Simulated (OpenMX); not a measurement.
## A series of single points on NbP

System: NbP (I4₁md, 4 atoms in the cell).
Method: Kohn-Sham DFT of a periodic cell, LDA, OpenMX 2013 LDA set, no spin polarisation (OpenMX 3.8.5).

The 7 runs differ only in the geometry, by an even scaling of the cell at fixed fractional positions. The structure derives from a Materials Project entry.

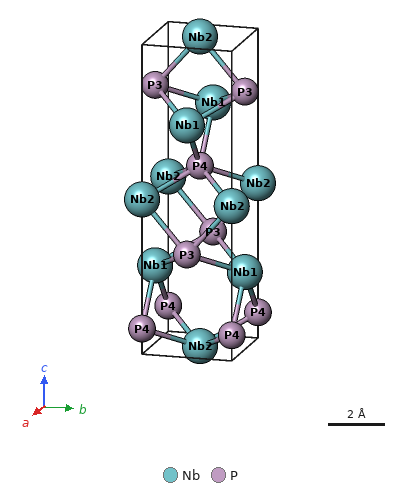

Figure 1. The structure of run 4 (ball-and-stick view of the cell 2 times as large as that of the calculation, set on its symmetry axes, seen slightly off an axis; atoms are numbered from 1 in the order of the input). An atom can appear more than once, as a periodic image.

**Input of run 4**
```
System.CurrrentDirectory             ./
System.Name                          NbP
DATA.PATH                            ./DFT_DATA13
level.of.stdout                      1
level.of.fileout                     0
Species.Number                       2
<Definition.of.Atomic.Species
  Nb  Nb7.0-s3p2d2           Nb_CA13
  P   P7.0-s2p2d1f1          P_CA13
Definition.of.Atomic.Species>

Atoms.Number                         4
Atoms.SpeciesAndCoordinates.Unit     FRAC
<Atoms.SpeciesAndCoordinates
    1  Nb    0.2498808000    0.7498808000    0.5000000000   6.500  6.500
    2  Nb    0.4998808000    0.4998808000    0.0000000000   6.500  6.500
    3  P     0.8327477700    0.3327477700    0.5000000000   2.500  2.500
    4  P     0.0827477700    0.0827477700    0.0000000000   2.500  2.500
Atoms.SpeciesAndCoordinates>

Atoms.UnitVectors.Unit               Ang
<Atoms.UnitVectors
    -1.6749232544    1.6749232544    5.7401081759
     1.6749232544   -1.6749232544    5.7401081759
     1.6749232544    1.6749232544   -5.7401081759
Atoms.UnitVectors>

scf.XcType                           LDA
scf.SpinPolarization                 off
scf.ElectronicTemperature            580.226
scf.energycutoff                     400.0
scf.maxIter                          100
scf.EigenvalueSolver                 band
scf.Kgrid                            11 11 11
scf.Mixing.Type                      rmm-diisk
scf.Init.Mixing.Weight               0.05
scf.Min.Mixing.Weight                0.001
scf.Max.Mixing.Weight                0.3
scf.Mixing.History                   25
scf.Mixing.StartPulay                8
scf.criterion                        1.0e-8
scf.stress.tensor                    on
MD.Type                              nomd
Band.dispersion                      on
Band.Nkpath                          11
<Band.kpath
   21   0.000000  0.000000  0.000000   -0.500000  0.500000  0.000000  G X
    4  -0.500000  0.500000  0.000000   -0.500000  0.500000 -0.042572  X Y
   13  -0.500000  0.500000 -0.042572   -0.271286  0.271286 -0.271286  Y S
   16  -0.271286  0.271286 -0.271286    0.000000  0.000000  0.000000  S G
    9   0.000000  0.000000  0.000000    0.500000  0.500000 -0.500000  G Z
   13   0.500000  0.500000 -0.500000    0.271286  0.728714 -0.728714  Z S1
    4   0.271286  0.728714 -0.728714    0.000000  0.500000 -0.500000  S1 N
   15   0.000000  0.500000 -0.500000   -0.250000  0.750000 -0.250000  N P
    5  -0.250000  0.750000 -0.250000    0.042572  0.957428 -0.500000  P Y1
   19   0.042572  0.957428 -0.500000    0.500000  0.500000 -0.500000  Y1 Z
    4  -0.500000  0.500000  0.000000   -0.250000  0.750000 -0.250000  X P
Band.kpath>
```

Command:
```bash
openmx NbP.dat -nt 1 > NbP.std
```

Run 2 has the same physical settings and fractional positions; its lattice vectors (Å) are:
```
  -1.652286    1.652286    5.662530
   1.652286   -1.652286    5.662530
   1.652286    1.652286   -5.662530
```

**Results, with one run withheld**

```csv
run,volume per atom (Å³),"free energy per atom, from the lowest run given (meV)",gap on the mesh (eV)
1,15.137,2.37,0.00
2,15.459,?,?
3,15.781,0.00,0.00
4,16.103,11.36,0.00
5,16.425,29.94,0.00
6,16.747,54.99,0.01
7,17.069,85.83,0.00
```

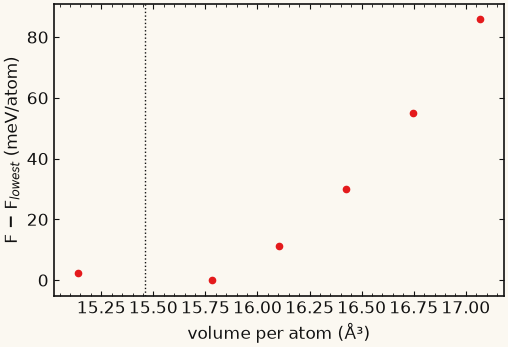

Figure 2. Free energy per atom of the runs given; the dotted line marks run 2.

Estimate the energy of run 2 from the others.

A cubic polynomial in V^(−2/3) (the Birch–Murnaghan form), fitted to the 6 runs given, misses them by under 0.01 meV per atom. With x = V^(−2/3) − 0.15626 Å⁻², it reads F = 15.666 − 8208.2 x + 8.8098e+05 x² + 8.398e+05 x³ (meV per atom). At run 2 it gives −3.31 meV per atom, and the run itself gives −3.33. The fit has its minimum at 15.496 Å³ per atom, where V d²F/dV² gives 212 GPa. Cell shape and fractional positions are held, so this is the stiffness under even scaling; the relaxed bulk modulus wasn't computed.

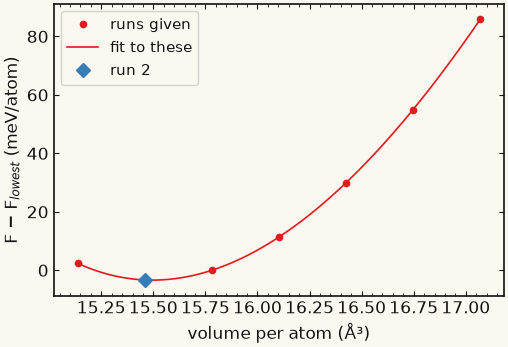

Figure 3. The fit and the withheld run.

**Some lines of the output (run 2)**
```
[...]
  Cell_Volume =    417.289669416613 (Bohr^3)
        Total energy (Hartree) at MD = 1
   kloop=0
   kloop=1
   kloop=665
```

Notes: With a small basis of atomic orbitals these values can differ much from converged plane-wave results.

Wall-clock times with 4 atoms in the input: LDA single point (6 runs), 5.2 to 5.8 min each; LDA band structure, 5.6 min. They ran on one thread of Arm Neoverse V1. Each time covers all that its run computed. The hosts were shared, so the times are rough.
